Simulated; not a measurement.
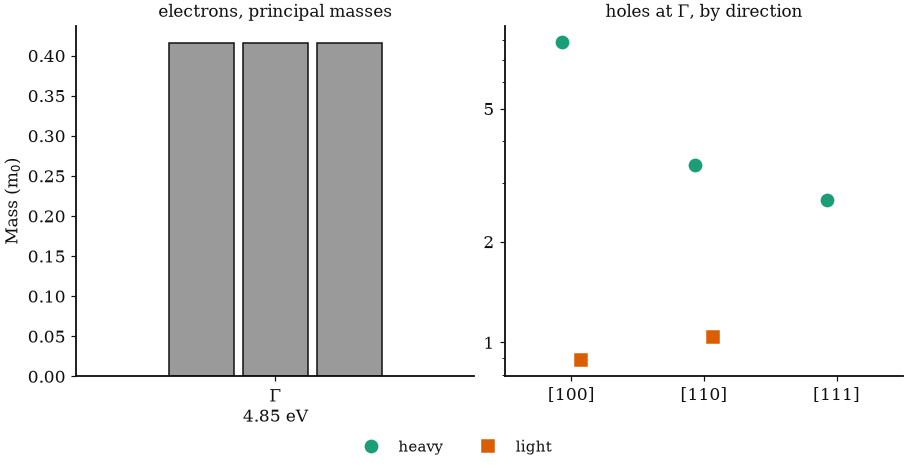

Effective masses at the band extrema of rocksalt RbCl, space group Fm-3m, 2 atoms in the primitive cell, in a cell relaxed beforehand (cubic a = 6.548 Å), in units of the free-electron mass, from finite differences of the levels. Left, the three principal masses of each conduction valley, with its energy above the valence top; right, the masses of the bands that meet at the valence top. The light hole along [111] is left out. Each mass comes from the mean inverse mass of a pair of spin states, which spin-orbit coupling splits away from the extremum where the crystal has no centre of inversion.

PBEsol, all-electron LAPW, spin-orbit coupling, no magnetisation, 6×6×6 k mesh, fixed occupations.

Hole masses: heavy 7.91 and light 0.883 along [100], heavy 2.67 along [111].

Question: Estimate the light-hole mass along [111] from the Luttinger form.

Answer: Along [100] the inverse masses are γ1 ∓ 2γ2, so γ1 = 0.63 and γ2 = 0.25. Along [111] they are γ1 ∓ 2γ3 and add up to 2γ1, which gives a light mass of 1.13. The run gives 1.13, and γ3 = 0.13.

Question: What are the masses of the lowest valley?

Answer: It lies at Γ, 4.85 eV above the valence top, and is isotropic with m* = 0.416.

Not shown: a further valence band at Γ, 0.137 eV under the top.

LDA, GGA and most meta-GGA functionals understate gaps. An understated gap makes light masses too light.

Timing: the run behind this (2 atoms in its input) took 26 s of wall time on one thread of Arm Neoverse V2, with a peak memory of 0.33 GiB. Command: `dft run input.yaml --threads 1 --pin off --max-ram 3072MiB --backend cpu --events-out ev --progress --plain --runs-dir out`. The host was shared, and the program was a development build.
